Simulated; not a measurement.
Run report: C, geometry relaxation (part 1 of 2)

The run: geometry relaxation of C (slab, 2 atoms in the cell). Method and program: DFT PBE+D3(BJ), scalar-relativistic, plane waves, PAW, no spin polarisation.

The structure derives from a Materials Project entry. It belongs to a series of runs on one base structure; here: one layer taken out of the bulk. Figures and captions count atoms from 1; the log counts them from 0 in places.

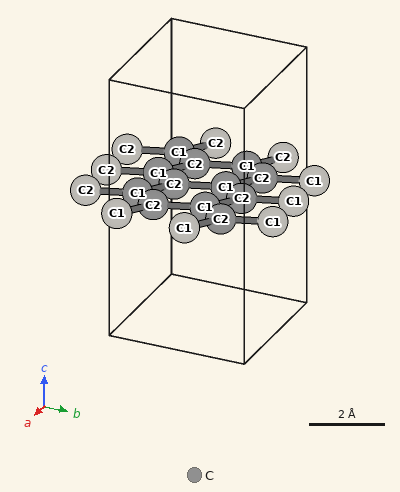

The structure as given in the input (ball-and-stick view of the 3 × 2 repeat of the cell, with the vacuum cut short, seen slightly off an axis; neighbours outside the cell are drawn fainter; atoms are numbered from 1 in the order of the input).

## Key numbers

| quantity | value |
| --- | --- |
| outcome | converged |
| electrons treated | 8 |
| free energy | −502.0617 eV |
| vacuum level above the Fermi level, top face | 4.24 eV |
| vacuum level above the Fermi level, bottom face | 4.24 eV |
| Fermi energy | −4.244 eV |
| gap on the k-point mesh | none (metallic) |
| final volume | 136.90 Å³ |
| vacuum level above the Fermi level (upper face) | 4.24 eV |
| largest force (length of the vector) at the end | under 0.001 eV/Å |
| hardware | 1 thread of an x86-64 CPU, shared host |
| wall time | 28 s |
| peak memory | 0.54 GiB |

## Remarks

Warnings of the run: near-symmetries of the structure were not used.

## The input
```yaml
crystal:
  lattice:
    - [2.4649373942, 0.0, 0.0]
    - [1.2324826688, 2.1346903355, 0.0]
    - [0.0, 0.0, 26.0015393195]
  atoms:
    - { symbol: C, position: [0.1656238015, 0.1656238015, 0.4999851997] }
    - { symbol: C, position: [0.4989565371, 0.4989565371, 0.5000148003] }
  periodic: [true, true, false]
basis:
  ecutwfc: 420
kpoints:
  mp_grid: { grid: [21, 21, 1] }
hamiltonian:
  xc: pbe
  dispersion: d3bj
scf:
  occupations: { method: gaussian, width: 0.1 }
output:
  forces: true
  stress: true
  eigenvalues: true
  write_density: true
  write_potential: true
  elf: true
  volumetric_format: npy
relax:
  adjacent_minimum: "off"
  f_tol: 0.005
  max_steps: 80
  cell: { stress_2d_tol: 0.02 }
```

Run as:
```bash
dft run input.yaml --threads 1 --pin off --max-ram 3072MiB --backend cpu --events-out ev --progress --plain --runs-dir out
```

## Output
```
Warning: 8 symmetry operations that the atoms keep within the bar at which the run's group was sought (crystal.symmetry.tolerance 1.0e-5, or twice it) were not taken beside the 4 unitary ones that the detection took (of a slab, those that keep its plane). If the more symmetric cell is meant, write the vectors of crystal.lattice to more decimals, or, with the positions in fractional coordinates, give it by lengths and angles (which lays the cell in the standard orientation, to which the deck's other Cartesian keys then refer), with the lengths that are meant to be equal typed equal, the angles likewise, and each angle that the symmetry fixes typed at its exact value (of a frozen-density pass: in the run whose state it reads). The detection then takes those 8 too, where the atoms keep them as a group. The lattice (crystal.lattice as typed, or as saved on a frozen-density pass laid at its state's geometry) misses each of them by more than the tolerance, the farthest off changing a squared length by the fraction 1.3e-5. The run does not impose them: its cell is that one, or, where this deck is also told that its lattice was moved onto its group, that cell laid onto the operations that were taken. If the cell is strained on purpose, what lies past the tolerance is rightly left out.
Engine: dft, x86_64-unknown-linux-gnu
Pseudopotentials: kind: paw
Pseudopotential: C, paw, valence charge 4, recommended cutoff 420 eV (normal), C.paw
Functional definition: PBE
  parameter kappa = 0.804
  parameter beta = 0.06672455060314922
  exchange = pbe_x(kappa = kappa, mu = beta*pi^2/3)
  correlation = pbe_c(beta = beta)
Crystal: 2 atoms, lattice volume = 136.817 Å³
Basis set: ecut = 420 eV, 2577 PW (Γ), exchange–correlation on 36×36×360 points (8 copies of the dense FFT grid, shifted against one another)
Bands: 8, of which v1, the nominal top of the filled ones, is band 4 counted from 1 (3 counted from 0)
Symmetry: 4 space group operations
k-points: 121 of 441
Non-local potential: C, projectors of the file, l = 0: 2, l = 1: 2, l = 2: 1
PAW form: soft (Blöchl's): semilocal exchange-correlation on the pseudo side does not see the compensation charge
PAW one-centre angular grid: C, 110 points (default); XC on 64 Gauss nodes
Initial density: superposition of atomic densities (neutral atoms: chi_scale 0, normalization atom), corrected by the library's trained network
Initial wavefunctions: pseudopotential atomic-orbital guess
Functional: x = pbe(κ = 0.804, μ = 0.2195149727645171), c = pbe(β = 0.06672455060314922)
SCF iter   1: F=—  HF=-502.061757 eV  |F-HF|=—  |Δ(HF+E_count)|=         —  Δρ=1.52e-3  dr2=2.78e-3  ethr=1.77e-3  ⟨swp⟩=8.3  Hψ=9307  notcnv=0
preconditioner: auto → LDOS  [metal: Δε(μ)=0.000 eV  Ē_g=16.242 eV  σ=0.100 eV  W_gap=0.00  n_scr=14 (ndim 8)  ℏωp=9.0 eV  f_vac=0.828  D(μ)=0.10/eV (n_scr^D=2)  β→1.0]
SCF iter   2: F=—  HF=-502.061816 eV  |F-HF|=—  |Δ(HF+E_count)|=   5.86e-5  Δρ=4.25e-4  dr2=3.17e-4  ethr=3.47e-5  ⟨swp⟩=3.6  Hψ=3364  notcnv=0
SCF iter   3: F=—  HF=-502.061672 eV  |F-HF|=—  |Δ(HF+E_count)|=   1.43e-4  Δρ=5.94e-5  dr2=3.17e-6  ethr=3.96e-6  ⟨swp⟩=2.6  Hψ=2074  notcnv=0
SCF iter   4: F=—  HF=-502.061716 eV  |F-HF|=—  |Δ(HF+E_count)|=   4.37e-5  Δρ=5.05e-6  dr2=3.13e-8  ethr=3.96e-8  ⟨swp⟩=3.4  Hψ=2328  notcnv=0
iter 5 did not close the SCF: its close was put off for the readings that it lacked (scf_convergence_deferred on its scf_iter line)
SCF iter   5: F=-502.061716 eV  HF=-502.061716 eV  |F-HF|=6.76e-10  |Δ(HF+E_count)|=   1.15e-7  Δρ=9.23e-7  dr2=1.13e-9  ethr=3.91e-10  ⟨swp⟩=3.1  Hψ=1677  notcnv=0
iter 6 did not close the SCF: its close was put off until two iterations running show no level that it waits for move by more than its bar (scf_convergence_deferred on its scf_iter line)
SCF iter   6: F=-502.061716 eV  HF=-502.061716 eV  |F-HF|=6.25e-12  |Δ(HF+E_count)|=  9.57e-10  Δρ=5.78e-8  dr2=8.84e-12  ethr=1.42e-11  ⟨swp⟩=13.1  Hψ=9279  notcnv=0
SCF iter   7: F=-502.061716 eV  HF=-502.061716 eV  |F-HF|=2.39e-12  |Δ(HF+E_count)|=  8.47e-12  Δρ=1.46e-8  dr2=1.83e-13  ethr=1.00e-12  ⟨swp⟩=6.7  Hψ=4945  notcnv=0
SCF 1 converged in 7 iterations: F = -502.061716 eV  dr2 = 1.83e-13
  greatest PAW one-centre occupation: 0.672 electrons in one spin orbital (limit 2), on the C atom at site 1 (counted from 0), in its partial waves of l = 0
relax step   1: F+E_penalty+E_count = -502.06171629 eV  Δ(F+E_penalty+E_count) = +0.000e0 eV  max|allowed force component| = 1.294e-2 eV/Å  Δτ_max = 0.0000 Å  P = +0.136 N/m  Ω = 136.817 Å³  fix = [c, alpha, beta]  reactions: c +0.000 N/m; alpha +0.000, beta +0.000 N/m/rad  (7 SCF iters, accepted)
Crystal: 2 atoms, lattice volume = 136.872 Å³
Initial density: handed on by an earlier stage of this run
Initial wavefunctions: those handed on with the density
iter 1 solved again at ethr=6.05e-8 eV; its pass at ethr=3.10e-3 eV (dr2=4.84e-6 eV) is discarded
SCF iter   1: F=—  HF=-502.061690 eV  |F-HF|=—  |Δ(HF+E_count)|=         —  Δρ=6.48e-5  dr2=4.20e-6  ethr=6.05e-8  ⟨swp⟩=3.2  Hψ=7108  notcnv=0
preconditioner: auto → LDOS  [metal: Δε(μ)=0.000 eV  Ē_g=16.189 eV  σ=0.100 eV  W_gap=0.00  n_scr=14 (ndim 8)  ℏωp=9.0 eV  f_vac=0.834  D(μ)=0.10/eV (n_scr^D=2)  β→1.0]
SCF iter   2: F=—  HF=-502.061710 eV  |F-HF|=—  |Δ(HF+E_count)|=   2.07e-5  Δρ=2.17e-5  dr2=6.57e-7  ethr=5.25e-8  ⟨swp⟩=2.3  Hψ=1507  notcnv=0
iter 3 did not close the SCF: its close was put off until two iterations running show no level that it waits for move by more than its bar (scf_convergence_deferred on its scf_iter line)
SCF iter   3: F=-502.061710 eV  HF=-502.061710 eV  |F-HF|=1.20e-8  |Δ(HF+E_count)|=   3.27e-8  Δρ=1.54e-6  dr2=1.66e-9  ethr=5.88e-10  ⟨swp⟩=13.2  Hψ=9899  notcnv=0
iter 4 did not close the SCF: its close was put off until two iterations running show no level that it waits for move by more than its bar (scf_convergence_deferred on its scf_iter line)
SCF iter   4: F=-502.061710 eV  HF=-502.061710 eV  |F-HF|=2.57e-10  |Δ(HF+E_count)|=   1.20e-8  Δρ=1.91e-7  dr2=2.17e-11  ethr=2.07e-11  ⟨swp⟩=8.2  Hψ=6986  notcnv=0
SCF iter   5: F=-502.061710 eV  HF=-502.061710 eV  |F-HF|=8.19e-12  |Δ(HF+E_count)|=  2.50e-10  Δρ=1.70e-8  dr2=1.74e-13  ethr=1.00e-12  ⟨swp⟩=7.1  Hψ=5433  notcnv=0
SCF 2 converged in 5 iterations: F = -502.061710 eV  dr2 = 1.74e-13
relax step   2: F+E_penalty+E_count = -502.06171023 eV  Δ(F+E_penalty+E_count) = +6.056e-6 eV  max|allowed force component| = 3.956e-3 eV/Å  Δτ_max = 0.0005 Å  P = +0.049 N/m  Ω = 136.872 Å³  energy of the carried Pulay correction = -2.281e-5 eV  fix = [c, alpha, beta]  reactions: c +0.000 N/m; alpha +0.000, beta +0.000 N/m/rad  (5 SCF iters, accepted)
Crystal: 2 atoms, lattice volume = 136.902 Å³
iter 1 solved again at ethr=1.32e-8 eV; its pass at ethr=3.10e-3 eV (dr2=1.06e-6 eV) is discarded
SCF iter   1: F=—  HF=-502.061678 eV  |F-HF|=—  |Δ(HF+E_count)|=         —  Δρ=2.73e-5  dr2=1.03e-6  ethr=1.32e-8  ⟨swp⟩=2.8  Hψ=7066  notcnv=0
preconditioner: auto → LDOS  [metal: Δε(μ)=0.000 eV  Ē_g=16.188 eV  σ=0.100 eV  W_gap=0.00  n_scr=14 (ndim 8)  ℏωp=9.0 eV  f_vac=0.834  D(μ)=0.10/eV (n_scr^D=2)  β→1.0]
SCF iter   2: F=—  HF=-502.061700 eV  |F-HF|=—  |Δ(HF+E_count)|=   2.18e-5  Δρ=1.08e-5  dr2=1.75e-7  ethr=1.29e-8  ⟨swp⟩=2.2  Hψ=1501  notcnv=0
iter 3 did not close the SCF: its close was put off until two iterations running show no level that it waits for move by more than its bar (scf_convergence_deferred on its scf_iter line)
SCF iter   3: F=-502.061700 eV  HF=-502.061700 eV  |F-HF|=5.55e-9  |Δ(HF+E_count)|=   4.50e-8  Δρ=5.54e-7  dr2=2.43e-10  ethr=7.51e-11  ⟨swp⟩=11.7  Hψ=9081  notcnv=0
iter 4 did not close the SCF: its close was put off until two iterations running show no level that it waits for move by more than its bar (scf_convergence_deferred on its scf_iter line)
SCF iter   4: F=-502.061700 eV  HF=-502.061700 eV  |F-HF|=1.78e-11  |Δ(HF+E_count)|=   5.57e-9  Δρ=5.16e-8  dr2=1.66e-12  ethr=3.04e-12  ⟨swp⟩=7.7  Hψ=6684  notcnv=0
iter 5 did not close the SCF: its close was put off until two iterations running show no level that it waits for move by more than its bar (scf_convergence_deferred on its scf_iter line)
SCF iter   5: F=-502.061700 eV  HF=-502.061700 eV  |F-HF|=5.12e-13  |Δ(HF+E_count)|=  2.00e-11  Δρ=6.47e-9  dr2=2.78e-14  ethr=1.00e-12  ⟨swp⟩=5.6  Hψ=4433  notcnv=0
SCF iter   6: F=-502.061700 eV  HF=-502.061700 eV  |F-HF|=1.42e-12  |Δ(HF+E_count)|=  2.61e-12  Δρ=3.91e-10  dr2=2.00e-16  ethr=1.00e-12  ⟨swp⟩=4.8  Hψ=4147  notcnv=0
SCF 3 converged in 6 iterations: F = -502.061700 eV  dr2 = 2.00e-16
relax step   3: F+E_penalty+E_count = -502.06170025 eV  Δ(F+E_penalty+E_count) = +9.984e-6 eV  max|allowed force component| = 2.325e-4 eV/Å  Δτ_max = 0.0001 Å  P = +0.002 N/m  Ω = 136.902 Å³  energy of the carried Pulay correction = -3.505e-5 eV  fix = [c, alpha, beta]  reactions: c +0.000 N/m; alpha +0.000, beta +0.000 N/m/rad  (6 SCF iters, accepted)
Initial wavefunctions: pseudopotential atomic-orbital guess (no wavefunctions were taken with the density)
iter 1 solved again at ethr=1.69e-7 eV; its pass at ethr=3.10e-3 eV (dr2=1.35e-5 eV) is discarded
SCF iter   1: F=—  HF=-502.061709 eV  |F-HF|=—  |Δ(HF+E_count)|=         —  Δρ=1.46e-6  dr2=3.42e-10  ethr=1.69e-7  ⟨swp⟩=5.3  Hψ=13260  notcnv=0
eigensolver tolerance schedule: the retry pair's looser diagonalisation over-reported the residual by 39507.27 of it (diagonalisation noise at an unbounded share of the residual, at the tolerance the schedule requests for it); recorded, not acted on — ethr = c·dr2/N_el stays at c = 1.0e-1
preconditioner: auto → LDOS  [metal: Δε(μ)=0.000 eV  Ē_g=16.185 eV  σ=0.100 eV  W_gap=0.00  n_scr=14 (ndim 8)  ℏωp=9.0 eV  f_vac=0.834  D(μ)=0.10/eV (n_scr^D=2)  β→1.0]
SCF iter   2: F=—  HF=-502.061733 eV  |F-HF|=—  |Δ(HF+E_count)|=   2.37e-5  Δρ=3.16e-7  dr2=3.64e-11  ethr=4.27e-12  ⟨swp⟩=4.9  Hψ=2535  notcnv=0
iter 3 met the thresholds in force, and the SCF goes on: an eigenvalue changes by 3.42 meV, over its tolerance of 1.00 meV (output.eigenvalues, Limitations)
SCF iter   3: F=-502.061733 eV  HF=-502.061733 eV  |F-HF|=6.37e-9  |Δ(HF+E_count)|=   6.33e-9  Δρ=7.01e-8  dr2=1.33e-12  ethr=1.00e-12  ⟨swp⟩=11.8  Hψ=8227  notcnv=0
SCF iter   4: F=-502.061733 eV  HF=-502.061733 eV  |F-HF|=2.90e-12  |Δ(HF+E_count)|=   6.37e-9  Δρ=7.53e-9  dr2=8.06e-14  ethr=1.00e-12  ⟨swp⟩=6.5  Hψ=5497  notcnv=0
SCF 4 converged in 4 iterations: F = -502.061733 eV  dr2 = 8.06e-14
relax step   4: F+E_penalty+E_count = -502.06173311 eV  Δ(F+E_penalty+E_count) = -3.286e-5 eV  max|allowed force component| = 2.324e-4 eV/Å  Δτ_max = 0.0000 Å  P = +0.003 N/m  Ω = 136.902 Å³  fix = [c, alpha, beta]  reactions: c +0.000 N/m; alpha +0.000, beta +0.000 N/m/rad  stress off target by 3.05e-3 N/m on what of the cell is left free  SCF on the basis re-selected at this cell (its energy is not comparable with the rows above)  (4 SCF iters)
```

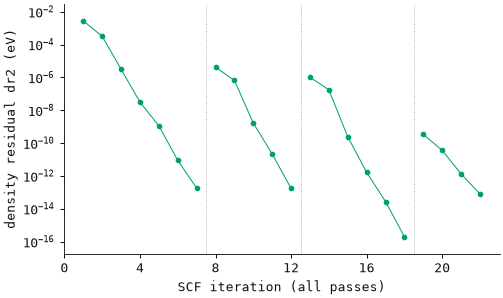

Convergence of the self-consistent field: density residual dr2 against the SCF iteration. The dotted lines part the SCF passes of the relaxation: geometry steps, rejected trials and re-solves on a re-selected basis. The passes take 7, 5, 6 and 4 iterations.
